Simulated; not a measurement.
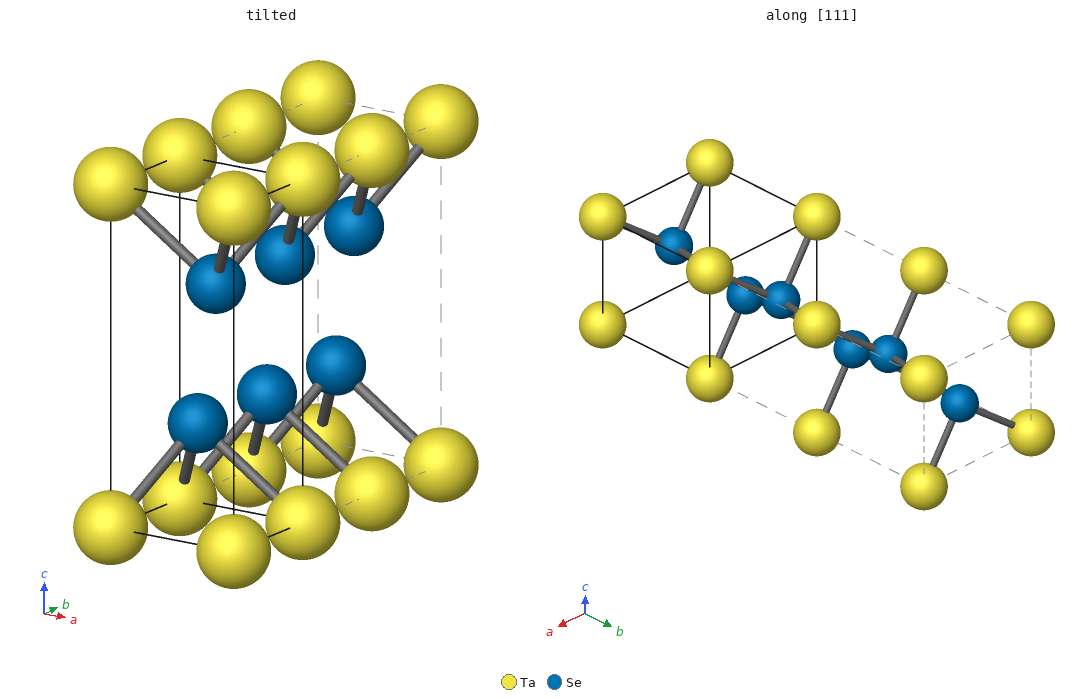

Figure: ball-and-stick view slightly off an axis and along [111]. The conventional unit cell (solid box) is repeated to 1×3×1 cells. Cell: a = 3.440 Å, b = 3.440 Å, c = 6.146 Å, α = 90.00°, β = 90.00°, γ = 120.00°.

The material is TaSe₂. Its lattice is primitive hexagonal, its space group P-3m1 (No. 164). It adopts the structure known as cadmium iodide (CdI₂, 1T) type. It has 3 atoms to the cell (1 Ta, 2 Se). Each Ta atom is coordinated by six Se in a distorted octahedral arrangement at about 2.6 Å. The coordination shell of Se holds three Ta in a trigonal pyramidal arrangement at about 2.6 Å. Some metal-metal contacts may not be counted. The contacts within bonding distance build TaSe2 layers parallel to (001).

The model was built from a structure listed in the Materials Project. Earlier steps of the study may have refined or changed the cell and positions. It was the input of a calculation with the program.

Run time: the PBE+D3(BJ) single point behind this (3 atoms in its input) took 91 s of wall time on one thread of Arm Neoverse V1. Launch command: `dft run input.yaml --threads 1 --pin off --max-ram 2560MiB --backend cpu --events-out ev --progress --plain --runs-dir out`. The host was shared, and the program was a development build.
